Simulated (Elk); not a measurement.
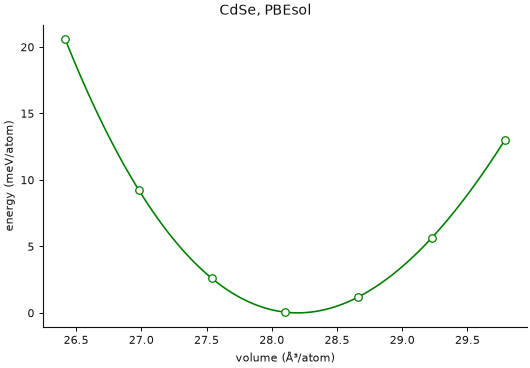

The picture above shows the energy against volume for CdSe, space group P6_3mc (No. 186).

Structure:
```
CELL_PARAMETERS angstrom
4.30000 0.00000 0.00000
-2.15000 3.72391 0.00000
0.00000 0.00000 7.02000
ATOMIC_POSITIONS crystal
Cd 0.66667 0.33333 0.50000
Cd 0.33333 0.66667 0.00000
Se 0.66667 0.33333 0.88500
Se 0.33333 0.66667 0.38500
```

Calculation (Elk 11.2.3 (patched build)): all-electron LAPW DFT, no spin polarisation; energies at scaled volumes of the given cell, shape and fractions fixed, counted from the fit's minimum, third-order Birch-Murnaghan fit. Level: PBEsol.

- k mesh: 7×7×4
- occupations: Fermi–Dirac
- smearing width: 0.05 eV
- potentials: APW+lo converged
- program settings: rgkmax 10

This calculation gives: equilibrium volume 28.20 Å³/atom and bulk modulus 51.7 GPa.

Now Se is replaced by S on all its sites, which gives CdS in the same structure. How do these quantities change?

The equilibrium volume falls from 28.20 to 24.72 Å³/atom (−12 %) and the bulk modulus rises from 51.7 to 61.2 GPa (+18 %).

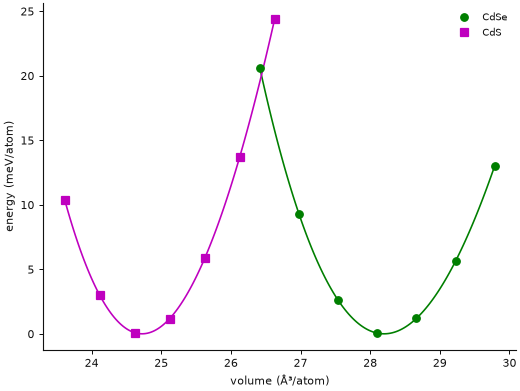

The two results together.

For both, limits of the calculation: the atomic fractions, and in a volume scan the shape, are frozen while scaling, which makes layered, chain and framework solids too stiff.

V0 and the bulk modulus come from third-order Birch–Murnaghan fits.

Timing: of two timed runs behind this (PBEsol equation of state; inputs of 4 atoms), the shorter took 20 min of wall time and the longer 47 min, on 8 threads of Arm Neoverse V1 or Intel Xeon 6975P-C (Granite Rapids). Launch command: `OMP_NUM_THREADS=8 elk`. The hosts were shared with other jobs, which can slow a run.
